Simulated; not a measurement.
Band-structure calculation of WS2 (part 2 of 2)

The same run, continued: WS2 (P6₃/mmc, 6 atoms in the cell); DFT, HSE06, plane waves, PAW, no spin polarisation; cutoff 420 eV, 6×6×2 k-mesh, fixed occupations. The structure derives from a Materials Project entry. The geometry comes from this level: r2scan-rvv10.

**File bands.tsv, continued**
```
4.294581	-78.436617	-78.436617	-41.582570	-41.582570	-41.280037	-41.280037	-41.249449	-41.249449	-14.801683	-14.801683	-14.519209	-14.519209	-8.048625	-8.048625	-6.618288	-6.618288	-5.696147	-5.696147	-4.583545	-4.583545	-3.239710	-3.239710	-2.208188	-2.208188	-1.814618	-1.814618	2.938854	2.938854	3.427913	3.427913	4.213010
4.955285	-78.433721	-78.433721	-41.463143	-41.463143	-41.437702	-41.437702	-41.270217	-41.270217	-14.435918	-14.435918	-14.342001	-14.342001	-7.221686	-7.221686	-6.812381	-6.812381	-5.774456	-5.774456	-5.326458	-5.326458	-4.295413	-4.295413	-3.510223	-3.510223	-0.677280	-0.677280	1.679504	1.679504	3.394177	3.394177	4.211337
5.638189	-78.444542	-78.444539	-41.413923	-41.413900	-41.308059	-41.307879	-41.239157	-41.239129	-15.849421	-15.663756	-14.963625	-14.710225	-7.078103	-6.578641	-6.032002	-5.707527	-5.510018	-5.220839	-4.957987	-4.362909	-3.394873	-3.369828	-2.469612	-2.219966	-1.718934	-1.685937	1.573171	2.430455	2.754621	2.935708	3.238058
```

**File rho_z.tsv**
```
# z_ang	rho[e/angstrom^3]
# format = dft-planar-average/11
# lattice	3.169943689	0.000000000	0.000000000
# lattice	-1.584971844	2.745251763	0.000000000
# lattice	0.000000000	0.000000000	12.491073344
# sites	6
# site	74	0.000000000	1.830167842	9.368305008
# site	74	1.584971844	0.915083921	3.122768336
# site	16	0.000000000	1.830167842	1.560038371
# site	16	1.584971844	0.915083921	7.805575043
# site	16	0.000000000	1.830167842	4.685498301
# site	16	1.584971844	0.915083921	10.931034973
0.000000	4.171710e-2
0.138790	4.591398e-2
0.277579	5.909141e-2
0.416369	8.317772e-2
0.555159	1.208608e-1
0.693949	1.742634e-1
0.832738	2.409090e-1
0.971528	3.104296e-1
1.110318	3.676434e-1
1.249107	4.031015e-1
1.387897	4.221080e-1
1.526687	4.398145e-1
1.665476	4.660758e-1
1.804266	4.954449e-1
1.943056	5.145050e-1
2.081846	5.179745e-1
2.220635	5.240928e-1
2.359425	5.715782e-1
2.498215	6.894856e-1
2.637004	8.658869e-1
2.775794	1.044547e0
2.914584	1.166810e0
3.053373	1.218899e0
3.192163	1.218899e0
3.330953	1.166810e0
3.469743	1.044547e0
3.608532	8.658869e-1
3.747322	6.894856e-1
3.886112	5.715782e-1
4.024901	5.240928e-1
4.163691	5.179745e-1
4.302481	5.145050e-1
4.441271	4.954449e-1
4.580060	4.660758e-1
4.718850	4.398145e-1
4.857640	4.221080e-1
4.996429	4.031015e-1
5.135219	3.676434e-1
5.274009	3.104296e-1
5.412798	2.409090e-1
5.551588	1.742634e-1
5.690378	1.208608e-1
5.829168	8.317772e-2
5.967957	5.909141e-2
6.106747	4.591398e-2
6.245537	4.171710e-2
6.384326	4.591398e-2
6.523116	5.909141e-2
6.661906	8.317772e-2
6.800695	1.208608e-1
6.939485	1.742634e-1
7.078275	2.409090e-1
7.217065	3.104296e-1
7.355854	3.676434e-1
7.494644	4.031015e-1
7.633434	4.221080e-1
7.772223	4.398145e-1
7.911013	4.660758e-1
8.049803	4.954449e-1
8.188593	5.145050e-1
8.327382	5.179745e-1
8.466172	5.240928e-1
8.604962	5.715782e-1
8.743751	6.894856e-1
8.882541	8.658869e-1
9.021331	1.044547e0
9.160120	1.166810e0
9.298910	1.218899e0
9.437700	1.218899e0
9.576490	1.166810e0
9.715279	1.044547e0
9.854069	8.658869e-1
9.992859	6.894856e-1
10.131648	5.715782e-1
10.270438	5.240928e-1
10.409228	5.179745e-1
10.548017	5.145050e-1
10.686807	4.954449e-1
10.825597	4.660758e-1
10.964387	4.398145e-1
11.103176	4.221080e-1
11.241966	4.031015e-1
11.380756	3.676434e-1
11.519545	3.104296e-1
11.658335	2.409090e-1
11.797125	1.742634e-1
11.935915	1.208608e-1
12.074704	8.317772e-2
12.213494	5.909141e-2
12.352284	4.591398e-2
```

**File v_z.tsv**
```
# z_ang	v_es[eV]	v_tot[eV]
# format = dft-planar-average/11
# xc	hse06
# density_cutoff_ev	1680
# datasets	W=:simpson_from_first_knot:soft:fock:shift=0	S=:simpson_from_first_knot:soft:fock:shift=0
# lattice	3.169943689	0.000000000	0.000000000
# lattice	-1.584971844	2.745251763	0.000000000
# lattice	0.000000000	0.000000000	12.491073344
# sites	6
# site	74	0.000000000	1.830167842	9.368305008
# site	74	1.584971844	0.915083921	3.122768336
# site	16	0.000000000	1.830167842	1.560038371
# site	16	1.584971844	0.915083921	7.805575043
# site	16	0.000000000	1.830167842	4.685498301
# site	16	1.584971844	0.915083921	10.931034973
0.000000	1.579538e1	1.123788e1
0.138790	1.572186e1	1.103999e1
0.277579	1.548501e1	1.044988e1
0.416369	1.503923e1	9.542138e0
0.555159	1.429973e1	8.240047e0
0.693949	1.308706e1	6.336057e0
0.832738	1.113463e1	3.664477e0
0.971528	8.612062e0	4.719091e-1
1.110318	6.195903e0	-2.556948e0
1.249107	4.460006e0	-4.897918e0
1.387897	3.437133e0	-6.457728e0
1.526687	2.892535e0	-7.371525e0
1.665476	2.645693e0	-7.777053e0
1.804266	2.651433e0	-7.738023e0
1.943056	2.973172e0	-7.278098e0
2.081846	3.599965e0	-6.553138e0
2.220635	3.928429e0	-6.249617e0
2.359425	3.128124e0	-7.202261e0
2.498215	1.081063e0	-9.566229e0
2.637004	-1.565574e0	-1.265890e1
2.775794	-4.078341e0	-1.563216e1
2.914584	-5.993186e0	-1.790666e1
3.053373	-7.018993e0	-1.913131e1
3.192163	-7.018993e0	-1.913131e1
3.330953	-5.993186e0	-1.790666e1
3.469743	-4.078341e0	-1.563216e1
3.608532	-1.565574e0	-1.265890e1
3.747322	1.081063e0	-9.566229e0
3.886112	3.128124e0	-7.202261e0
4.024901	3.928429e0	-6.249617e0
4.163691	3.599965e0	-6.553138e0
4.302481	2.973172e0	-7.278098e0
4.441271	2.651433e0	-7.738023e0
4.580060	2.645693e0	-7.777053e0
4.718850	2.892535e0	-7.371525e0
4.857640	3.437133e0	-6.457728e0
4.996429	4.460006e0	-4.897918e0
5.135219	6.195903e0	-2.556948e0
5.274009	8.612062e0	4.719091e-1
5.412798	1.113463e1	3.664477e0
5.551588	1.308706e1	6.336057e0
5.690378	1.429973e1	8.240047e0
5.829168	1.503923e1	9.542138e0
5.967957	1.548501e1	1.044988e1
6.106747	1.572186e1	1.103999e1
6.245537	1.579538e1	1.123788e1
6.384326	1.572186e1	1.103999e1
6.523116	1.548501e1	1.044988e1
6.661906	1.503923e1	9.542138e0
6.800695	1.429973e1	8.240047e0
6.939485	1.308706e1	6.336057e0
7.078275	1.113463e1	3.664477e0
7.217065	8.612062e0	4.719091e-1
7.355854	6.195903e0	-2.556948e0
7.494644	4.460006e0	-4.897918e0
7.633434	3.437133e0	-6.457728e0
7.772223	2.892535e0	-7.371525e0
7.911013	2.645693e0	-7.777053e0
8.049803	2.651433e0	-7.738023e0
8.188593	2.973172e0	-7.278098e0
8.327382	3.599965e0	-6.553138e0
8.466172	3.928429e0	-6.249617e0
8.604962	3.128124e0	-7.202261e0
8.743751	1.081063e0	-9.566229e0
8.882541	-1.565574e0	-1.265890e1
9.021331	-4.078341e0	-1.563216e1
9.160120	-5.993186e0	-1.790666e1
9.298910	-7.018993e0	-1.913131e1
9.437700	-7.018993e0	-1.913131e1
9.576490	-5.993186e0	-1.790666e1
9.715279	-4.078341e0	-1.563216e1
9.854069	-1.565574e0	-1.265890e1
9.992859	1.081063e0	-9.566229e0
10.131648	3.128124e0	-7.202261e0
10.270438	3.928429e0	-6.249617e0
10.409228	3.599965e0	-6.553138e0
10.548017	2.973172e0	-7.278098e0
10.686807	2.651433e0	-7.738023e0
10.825597	2.645693e0	-7.777053e0
10.964387	2.892535e0	-7.371525e0
11.103176	3.437133e0	-6.457728e0
11.241966	4.460006e0	-4.897918e0
11.380756	6.195903e0	-2.556948e0
11.519545	8.612062e0	4.719091e-1
11.658335	1.113463e1	3.664477e0
11.797125	1.308706e1	6.336057e0
11.935915	1.429973e1	8.240047e0
12.074704	1.503923e1	9.542138e0
12.213494	1.548501e1	1.044988e1
12.352284	1.572186e1	1.103999e1
```

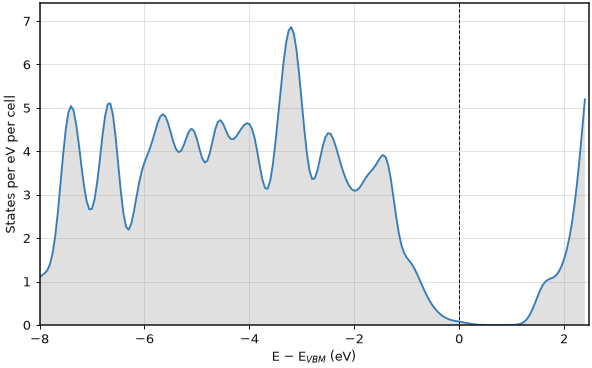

**Figure 1.** Density of states (the curve is built from the levels of the k mesh with Gaussians 0.4 eV wide, which also blur the band edges), with energies from the valence-band top. There is a gap of 1.58 eV on the k-point mesh. The curves stop near 2.4 eV above the Fermi level, where the computed bands end. Small ripples come from the finite k-point mesh.

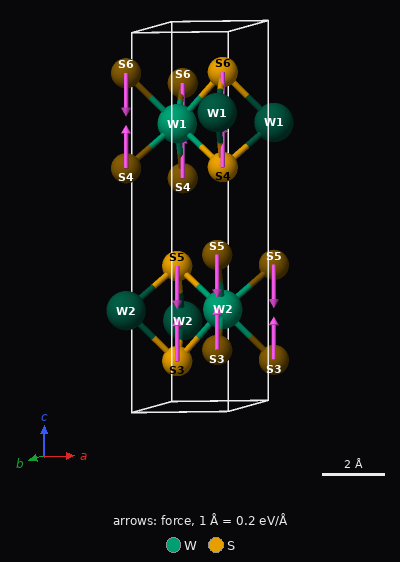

**Figure 2.** Forces on the atoms as pink arrows (ball-and-stick view of the cell of the calculation, seen at an oblique angle; neighbours outside the cell are drawn fainter; atoms are numbered from 1 in the order of the input). The largest act on all 4 S atoms (0.29 eV/Å). The geometry is not a stationary point of this energy.

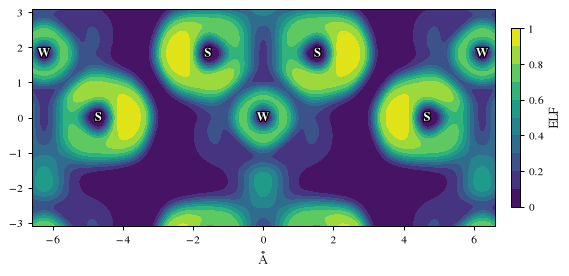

**Figure 3.** Electron localisation function on the (110) plane of the conventional cell. Atoms in the plane: W and S. W–S (2.41 Å): the ELF is about 0.50 at the midpoint. The ELF has a maximum of about 0.55 in the space between the atoms. The strong features right at W lie inside the PAW spheres (semicore, d or f shells) and say nothing about bonding. The plotted fields are those of the smooth pseudo-waves, so they aren't physical inside the PAW spheres.

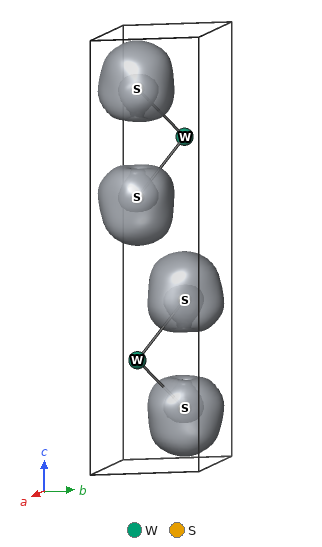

**Figure 4.** Isosurface of the ELF at 0.7 (grey), seen slightly off an axis. Only the valence region is drawn (cores and ρ < 0.01 e/Å³ removed). Sticks mark near contacts. The outline is the cell set on symmetry axes. Values along some short contacts: W–S (2.41 Å): the ELF is about 0.50 at the midpoint.

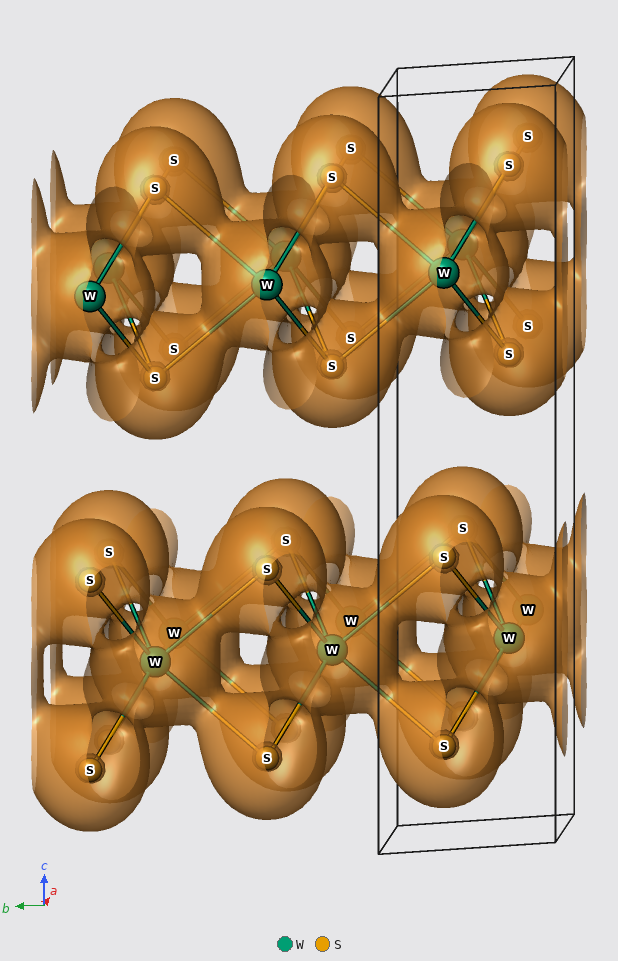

**Figure 5.** Isosurface of the valence charge density (pseudo) at 0.5 e/Å³ (orange), seen at an oblique angle. Sticks mark near contacts. The outline is the cell set on symmetry axes. At this value the density is joined into sheets; it holds about 70 % of the electrons treated as valence (semicore included). On the grid the lowest density along these lines, outside the cores, is 0.64 e/Å³ (W–S, 2.41 Å).

This output came from the following input.

**Input file**
```yaml
crystal:
  lattice:
    - [3.1699436886, 0.0, 0.0]
    - [-1.5849718443, 2.7452517629, 0.0]
    - [0.0, 0.0, 12.4910733437]
  atoms:
    - { symbol: W, position: [0.3333333333, 0.6666666667, 0.75] }
    - { symbol: W, position: [0.6666666667, 0.3333333333, 0.25] }
    - { symbol: S, position: [0.3333333333, 0.6666666667, 0.1248922593] }
    - { symbol: S, position: [0.6666666667, 0.3333333333, 0.6248922593] }
    - { symbol: S, position: [0.3333333333, 0.6666666667, 0.3751077407] }
    - { symbol: S, position: [0.6666666667, 0.3333333333, 0.8751077407] }
kpoints:
  mp_grid: { grid: [6, 6, 2] }
  band_path:
    path:
      - [0.0, 0.0, 0.0]
      - [0.5, 0.0, 0.0]
      - [0.3333333333, 0.3333333333, 0.0]
      - [0.0, 0.0, 0.5]
      - [0.5, 0.0, 0.5]
      - [0.3333333333, 0.3333333333, 0.5]
      - [0.171875, 0.174479, 0.0]
    npoints: 1
hamiltonian:
  xc: hse06
scf:
  occupations: { method: fixed }
  n_extra_bands: 5
output:
  forces: true
  stress: true
  eigenvalues: true
  write_density: true
  write_potential: true
  elf: true
  volumetric_format: npy
```

Run as:
```bash
dft run input.yaml --threads 4 --pin off --max-ram 5529MiB --backend cpu --events-out ev --progress --plain --runs-dir out
```

**Key numbers**

| quantity | value |
| --- | --- |
| outcome | converged |
| space group (tolerance 0.01 Å) | P6₃/mmc (194) |
| electrons treated | 52 |
| free energy | −24386.8791 eV |
| Fermi energy | 11.038 eV |
| gap on the k-point mesh | 1.58 eV |
| pressure | −1.17 GPa |
| largest force (length of the vector) | 0.286 eV/Å |
| hardware | 4 threads of Intel Xeon @ 2.50GHz (Skylake/Cascade Lake), 64 GiB of memory available, shared host |
| wall time | 65 s (CPU time 3.8 min) |
| peak memory | 1.8 GiB |

**Notes**

Warnings of the run: the exchange loop's threshold is looser than advised for the stress; the SCF threshold is looser than advised for the printed stress. Spin–orbit coupling is left out, which matters for W.
